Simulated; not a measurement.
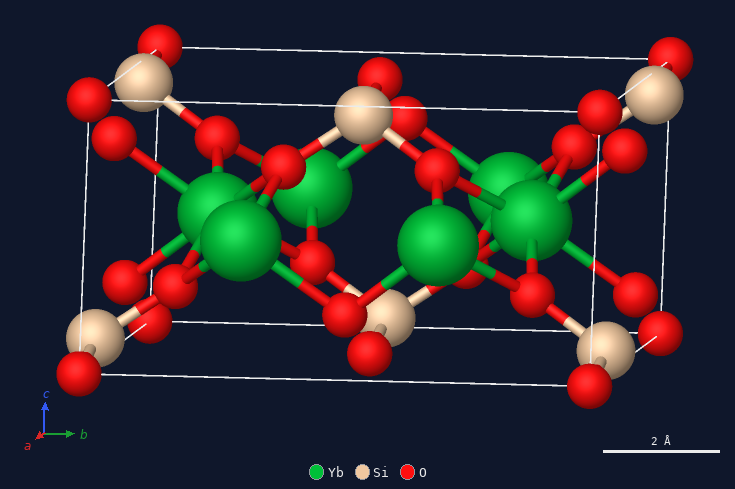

The image is a ball-and-stick drawing of a crystal, viewed slightly off an axis. The lines enclose the conventional unit cell; boundary atoms appear with their images.

Edges and angles: a = 6.88 Å, b = 8.97 Å, c = 4.75 Å, α = 90.00°, β = 102.12°, γ = 90.00°.

The composition is Yb$_{2}$Si$_{2}$O$_{7}$.

Q: Which of the Bravais lattices applies?

A: Base-centred monoclinic.

Q: Describe the environment of the Yb atoms.

A: Each Yb has six O at about 2.2 to 2.3 Å.

Q: What is the topology of the bonding, in broad terms?

A: The bonds build a three-dimensional framework.

Note that this is a structure as deposited in the Crystallography Open Database, scaled to 103.3 % of the listed volume, and that it hasn't been relaxed. It was run through an electronic-structure code as a DFT input.

Time and hardware: the run behind this (11 atoms in its input) took 2.7 min of wall time on one thread (processor not recorded). The program was a development build.
